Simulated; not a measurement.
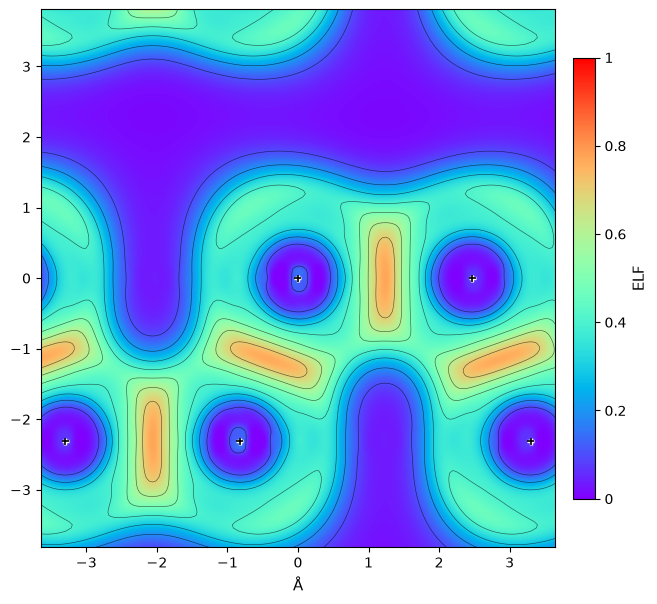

The electron localisation function on a plane through atoms (crosses mark nuclei in the plane).

Level of theory: DFT PBEsol, scalar-relativistic, plane waves, PAW.

Candidates:
A. Ge, a = 4.00 Å, b = 4.00 Å, c = 6.59 Å, α = 90.00°, β = 90.00°, γ = 120.00°. Space group P6₃/mmc; a structure from a database of computed crystals, not necessarily the ambient phase.
B. AlGa$_{3}$N$_{4}$, a = 5.14 Å, b = 3.16 Å, c = 5.48 Å, α = 90.00°, β = 90.04°, γ = 90.00°. Space group Pm; a structure from a database of computed crystals, not necessarily the ambient phase.
C. SiGe (slab), a = 3.90 Å, b = 3.90 Å, c = 24.76 Å, α = 90.00°, β = 90.00°, γ = 120.00°. 

**Which system is this?**

Candidate A: Ge on the (110) plane of the conventional cell, which holds Ge. Ge–Ge (2.45 Å): the ELF peaks at about 0.75 between the atoms.

Timing: 3 timed runs behind this (PBEsol cell relaxation; inputs of 2 to 8 atoms) needed 9.6 to 52 s of wall time each, on 2 to 4 threads of AMD EPYC 7R13 (Zen 3) or Intel Xeon Platinum 8259CL (Skylake/Cascade Lake). The hosts were shared, and the program was a development build.
